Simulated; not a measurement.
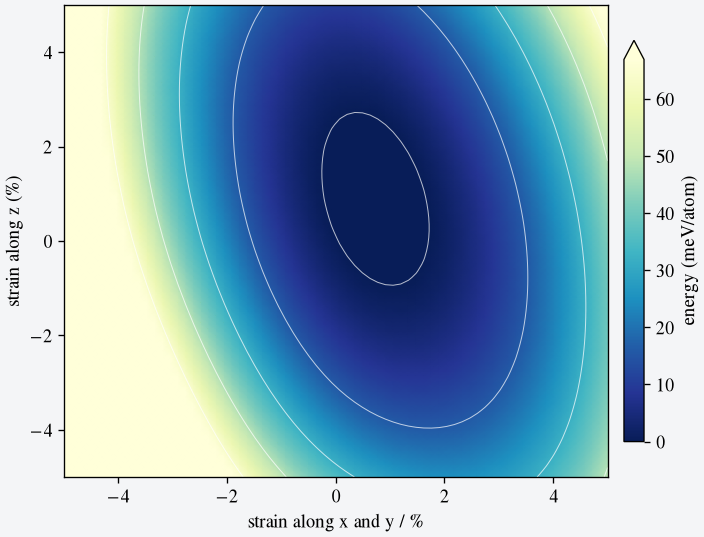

Energy landscape of Li2HfN2 (P-3m1, No. 164; 5 atoms in the cell). The cell is strained homogeneously, by one strain along x and y and another along z, with fractional coordinates fixed (x along [1 0 0], z along [0 0 1] of the conventional cell). The first coordinate is: strain along x and y; the second: strain along z. The scan uses a 5 × 5 grid. Points are written as (first, second). Energies are in meV/atom, from the lowest grid point. The reference cell is the one listed in the database, not relaxed at this level. The calculation used an electronic-structure code, DFT PBE, scalar-relativistic, plane waves, PAW. Settings: cutoff 420 eV, k-mesh 9×9×6 in the order of the run's cell vectors, gaussian smearing 0.05 eV, no spin polarisation.

Drawn: a smooth colour map with a few white contour lines, one colour for all values above the top of the scale. Between grid points the surface is interpolated. 

### Where are the wells?

The lowest grid point is at (0.0 %, 2.5 %). The bottom of the well lies between grid points, at about (0.7 %, 0.9 %), about 2.7 meV/atom lower on the interpolated surface. It is the only kind of minimum in the scanned range. The highest grid point, (−5.0 %, −5.0 %), lies 184 meV/atom above the lowest. Round the minimum the valley is somewhat tilted: raising strain along x and y shifts the best value of strain along z downwards (coupling k₁₂/√(k₁₁k₂₂) about 0.3). The gap on the k-mesh is 1.8 eV at the lowest point and runs from 1.4 to 2.2 eV over the map.
